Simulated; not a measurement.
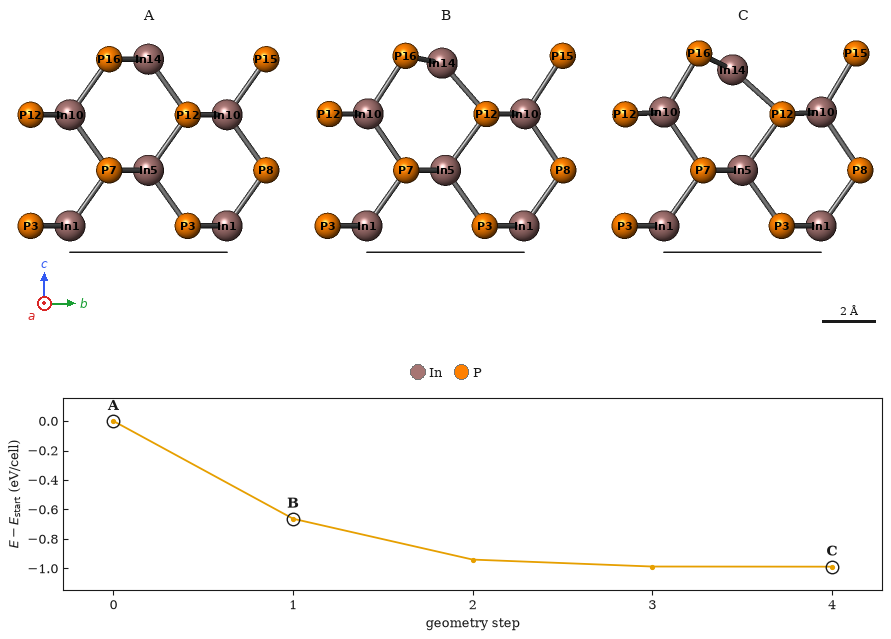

Frames of a constrained relaxation of a slab of composition InP (cut from the F-43m phase), marked on the history of the run. A ball-and-stick model of the cell of the calculation, outlined in the plane, without the vacuum (origin shifted), seen along the a axis.

Case: clean slab, lower planes held. The slab is the (1 1 0) face of InP. 8 atoms are held fixed.

Theory: DFT PBE, scalar-relativistic, plane waves, PAW.

The input:
```yaml
crystal:
  lattice:
    - [8.4288095775, 0.0, 0.0]
    - [0.0, 5.9600684096, 0.0]
    - [0.0, 0.0, 22.3216071831]
  atoms:
    - { symbol: In, position: [0.25, 0.5, 0.3583971322] }
    - { symbol: In, position: [0.75, 0.5, 0.3583971322] }
    - { symbol: P, position: [0.5, 0.25, 0.3583971322] }
    - { symbol: P, position: [0.0, 0.25, 0.3583971322] }
    - { symbol: In, position: [0.5, 0.0, 0.4527990441] }
    - { symbol: In, position: [0.0, 0.0, 0.4527990441] }
    - { symbol: P, position: [0.75, 0.75, 0.4527990441] }
    - { symbol: P, position: [0.25, 0.75, 0.4527990441] }
    - { symbol: In, position: [0.75, 0.5, 0.5472009559] }
    - { symbol: In, position: [0.25, 0.5, 0.5472009559] }
    - { symbol: P, position: [0.0, 0.25, 0.5472009559] }
    - { symbol: P, position: [0.5, 0.25, 0.5472009559] }
    - { symbol: In, position: [0.0, 0.0, 0.6416028678] }
    - { symbol: In, position: [0.5, 0.0, 0.6416028678] }
    - { symbol: P, position: [0.25, 0.75, 0.6416028678] }
    - { symbol: P, position: [0.75, 0.75, 0.6416028678] }
basis:
  ecutwfc: 420
kpoints:
  mp_grid: { grid: [2, 3, 1] }
hamiltonian:
  xc: pbe
scf:
  occupations: { method: gaussian, width: 0.05 }
output:
  forces: true
  eigenvalues: true
  write_density: true
  write_potential: true
  elf: true
  volumetric_format: npy
relax:
  adjacent_minimum: "off"
  f_tol: 0.03
  max_steps: 70
  constraints: [{ sites: [0, 1, 2, 3, 4, 5, 6, 7] }]
efield:
  axis: 3
  dipole_correction: true
  ramp_width: 0.04
```

Launched with:
```bash
dft run input.yaml --threads 4 --pin off --max-ram 10240MiB --backend cpu --events-out ev --progress --plain --runs-dir out
```

**Describe the path.**

Over 4 geometry steps the energy falls by 0.988 eV per cell of the calculation. The largest force component left free by the constraints goes from 1 to 0.0083 eV/Å. The largest moves, 0.55 Å, are those of In13 and In14. In13 goes at 43° to the normal (−c side). Largest moves by element: In 0.55 Å, P 0.26 Å. The lattice vectors keep their values. Among the contacts that change: P7–In9 2.581 → 2.657 Å, P11–In13 2.581 → 2.533 Å, In13–P15 2.581 → 2.537 Å, In5–P12 2.581 → 2.610 Å. Bond angles that change, for instance: In10–P15–In13 109.5° → 92.7°, In5–P12–In14 109.5° → 96.2°, P11–In13–P15 109.5° → 122.4°. Cost: 80 s on 4 threads of Arm Neoverse V2, with other jobs on the host, peak memory 1.8 GiB. From step 0 to 1: In atoms move most (0.19 Å), energy −0.663 eV per cell of the calculation. From step 1 to 4: In atoms move most (0.35 Å), energy −0.325 eV per cell of the calculation.

| step | E − E(0), meV/atom | largest force component, eV/Å |
| --- | --- | --- |
| 0 | 0.00 | 1.0453 |
| 1 | -41.42 | 0.6698 |
| 2 | -58.74 | 0.2262 |
| 3 | -61.68 | 0.0380 |
| 4 | -61.74 | 0.0083 |
